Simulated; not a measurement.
System: ZnSe, space group P6_3mc (No. 186).

Structure:
```
CELL_PARAMETERS angstrom
3.97745 0.00000 0.00000
-1.98873 3.44458 0.00000
0.00000 0.00000 6.53100
ATOMIC_POSITIONS crystal
Zn 0.33333 0.66667 0.00551
Zn 0.66667 0.33333 0.50551
Se 0.33333 0.66667 0.37949
Se 0.66667 0.33333 0.87949
```

Computed with an electronic-structure code: Born effective charges by linear response at the zone centre, in units of the proton charge, Cartesian axes of the given cell; DFT, PBEsol, plane waves, PAW. Level: PBEsol, no spin polarisation.

```json
{"setting": "periodic directions", "value": "3"}
{"setting": "potentials", "value": "PAW"}
{"setting": "wave cutoff", "value": "420 eV"}
{"setting": "k mesh", "value": "6×6×4"}
```

Predict the mean Born effective charge of each atom. The cases: Zn 1; Zn 2; Se 1; Se 2.

All are equal in size, 1.98 e, and the charges add up to 0.00 e. The diagonal components of each atom differ by at most 0.13 e.

```csv
atom,mean Born effective charge (e),Born charge xx (e),Born charge zz (e)
Zn 1,1.98,1.938,2.064
Zn 2,1.98,1.938,2.064
Se 1,-1.98,-1.938,-2.064
Se 2,-1.98,-1.938,-2.064
```

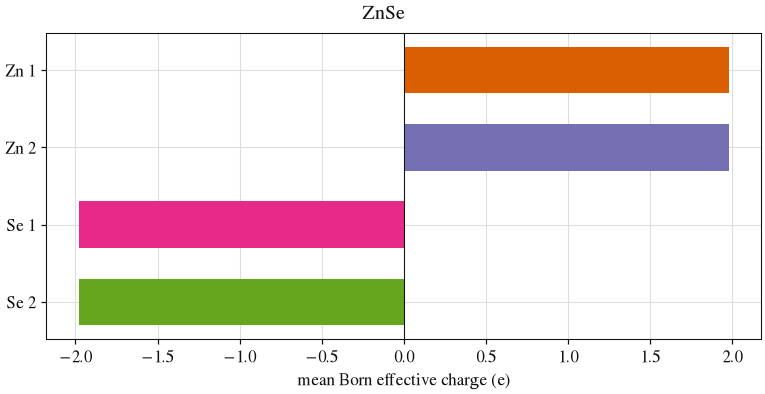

Keep in mind: response not fully shown to be converged on the k mesh.

Run time: the PBEsol phonon run behind this took 4.3 min on 2 threads of Arm Neoverse N1. Command: `dft run input.yaml --threads 2 --pin off --max-ram 2211MiB --backend cpu --events-out ev --progress --plain --runs-dir out`. The host was shared, and the program was a development build.
